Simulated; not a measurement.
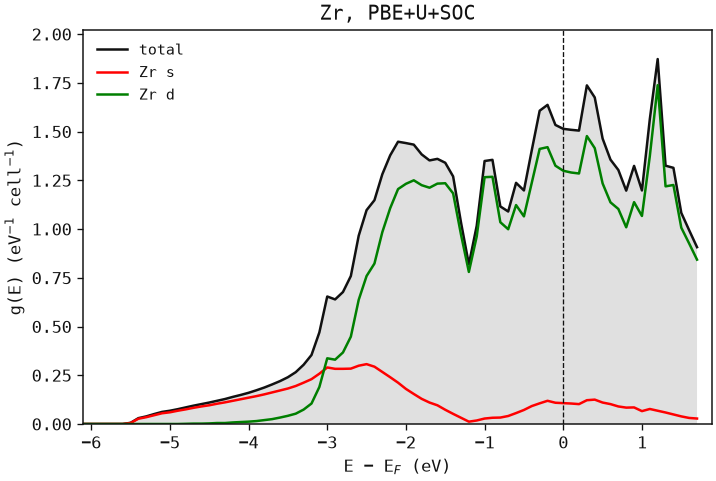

Density of states. Energies are counted from the Fermi level. The partial curves are projected on Löwdin-orthogonalised atomic shells.

The material is fcc Zr, space group Fm-3m, 1 atom in the primitive cell; cubic a = 4.510 Å.

Method: PBE with D3(BJ) dispersion, Zr d U = 6 eV, PseudoDojo standard (PBE files), spin-orbit coupling, no magnetisation, 10×10×10 k mesh in the self-consistent step, 898 eV cutoff, Gaussian smearing of 0.025 eV.

### Metal or insulator, and how many states lie at the Fermi level?

It is a metal. The density of states at the Fermi level is about 1.5 per eV and cell (mean within 0.25 eV).

### Which states dominate at the Fermi level?

By projected weight, the states within 0.3 eV of the Fermi level are Zr d almost alone.

The density of states comes from the program's own step for it, whose mesh and broadening can differ from those of the self-consistent step. This isn't the form of Zr at room conditions, which is hcp.

The run behind this took 40 s of wall time on one thread of Intel Xeon Platinum 8259CL (Skylake/Cascade Lake), with a peak memory of 0.58 GiB. The host was shared, so the time is rough. The program was a development build.
